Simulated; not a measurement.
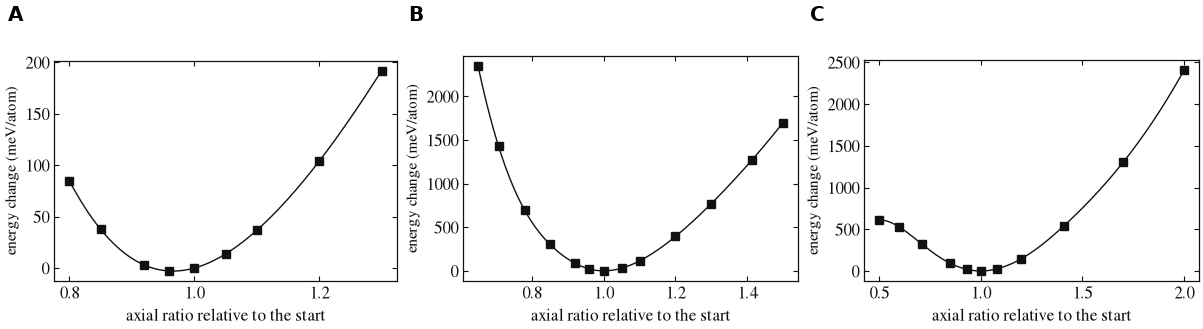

Each panel shows the energy change against relative axial ratio for one of these solids: Cu, Fm-3m (No. 225), 11.8 Å³/atom, path trigonal; PtSe₂, P-3m1 (No. 164), 20.3 Å³/atom, path axial; ZrB, Fm-3m (No. 225), 12.6 Å³/atom, path tetragonal.

Method: deformation of a crystal at fixed volume, lengths along the axis scaled against those across it, fractional coordinates fixed, by plane-wave density functional theory with PAW datasets, free energies less that of the undisturbed cell, pressure positive in compression; scalar-relativistic. Level: PBE, no spin polarisation.

**Which panel belongs to which solid?**

A is PtSe₂ (energy change from −3 meV/atom to 192 meV/atom); B is ZrB (energy change from 0 meV/atom to 2343 meV/atom); C is Cu (energy change from 0 meV/atom to 2406 meV/atom).

For Cu, limits of the calculation: reference crystal is not relaxed.

For PtSe₂, limits of the calculation: reference crystal is not relaxed; the atomic fractions, and in a volume scan the shape, are frozen while scaling, which makes layered, chain and framework solids too stiff.

For ZrB, limits of the calculation: atoms far too close at some points of the scan; reference crystal is not relaxed.

Cost: 33 of the runs behind this (PBE single point) needed 4.9 to 24 s of wall time each (median 12 s), on one thread of various AMD EPYC, Arm Neoverse and Intel Xeon processors. Launch command: `dft run input.yaml --threads 1 --pin off --max-ram 2560MiB --backend cpu --events-out ev --progress --plain --runs-dir out`. The hosts were shared with other jobs. The program was a development build.
